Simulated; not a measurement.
Input structure:

```cif
data_structure
_symmetry_space_group_name_H-M 'P 1'
_symmetry_Int_Tables_number 1
_cell_length_a 3.2101
_cell_length_b 4.6634
_cell_length_c 4.6225
_cell_angle_alpha 90.000
_cell_angle_beta 90.000
_cell_angle_gamma 90.000
_cell_volume 69.20
loop_
_atom_site_label
_atom_site_type_symbol
_atom_site_fract_x
_atom_site_fract_y
_atom_site_fract_z
_atom_site_occupancy
Ti1 Ti 0.50000 0.00000 0.50000 1
Ta1 Ta 0.00000 0.00000 0.00000 1
Ti2 Ti 0.00000 0.50000 0.50000 1
Ta2 Ta 0.50000 0.50000 0.00000 1
```

Q: Before looking at a picture, describe the arrangement of atoms.

A: This is TaTi. The lattice is base-centred orthorhombic and the space group Cmmm (No. 65). The cell holds 4 atoms (2 Ta, 2 Ti), Z = 2.

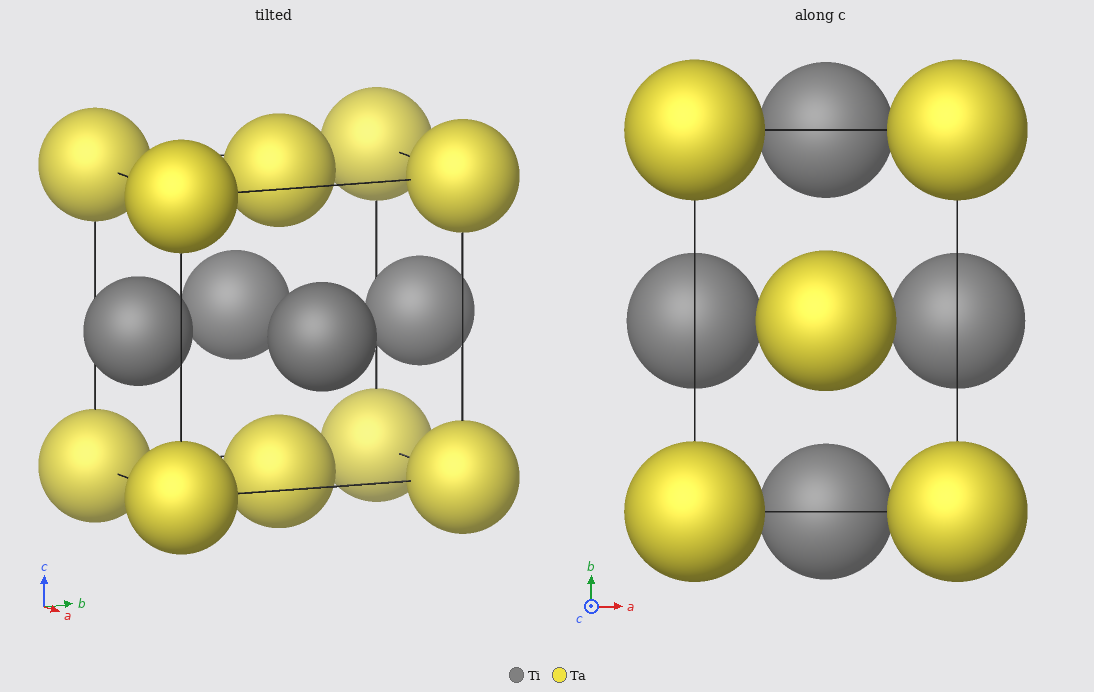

We look at a spheres-only model of the crystal slightly off an axis and along the c axis. The edges of the conventional unit cell are marked. Colours: tantalum yellow, titanium grey.

The structure was taken from a structure listed in the Materials Project. The cell was then strained or its atoms displaced on purpose. The program was used for an electronic-structure calculation on it.

Cost: the PBEsol single point behind this (2 atoms in its input) took 8 s (wall time) on one thread (processor not recorded). The program was a development build.
